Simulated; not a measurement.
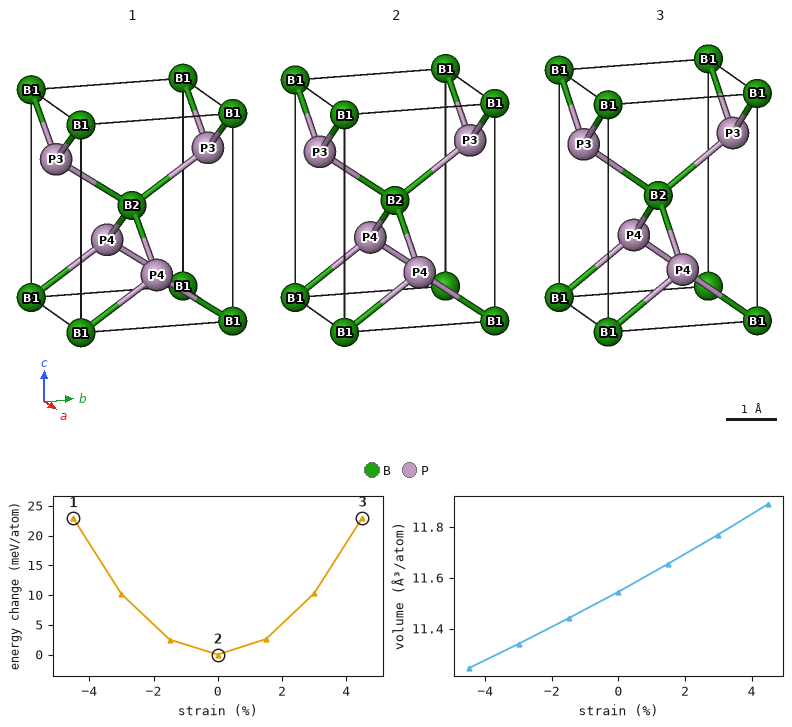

Members of a series of calculations on solid BP (set up in F-43m), marked on the first curve. A ball-and-stick model of the cell of the calculation, seen slightly off an axis.

Method: DFT PBEsol, scalar-relativistic, plane waves, PAW. Set-up: plane-wave cutoff 420 eV; k-point mesh 8 × 8 × 6; occupations gaussian; smearing width 0.02 eV; no spin polarisation.

**Which kind of strain is it, and how does the structure respond?**

Uniaxial strain along c; a, b and atoms relaxed. 1 (strain −4.5 %): energy change 22.9 meV/atom, volume 11.24 Å³ per atom. 2 (strain 0.0 %): energy change 0.0 meV/atom, volume 11.54 Å³ per atom. 3 (strain 4.5 %): energy change 23.0 meV/atom, volume 11.89 Å³ per atom. The rest compares 1 with 3. Cell: a = b 3.228 → 3.173 Å (−1.7 %), c 4.317 → 4.724 Å (+9.4 %). Volume +5.8 %. Near-neighbour distances before and after: B–P 1.941 → 1.978 Å.

Wall times with 4 atoms in the input, where recorded: PBEsol single point, 2.8 s on one thread of Arm Neoverse V2; PBEsol cell relaxation (6 runs), 31 to 61 s each on one thread of AMD EPYC (Zen 3). This isn't a like-for-like benchmark. The hosts were shared with other jobs. The program was a development build.
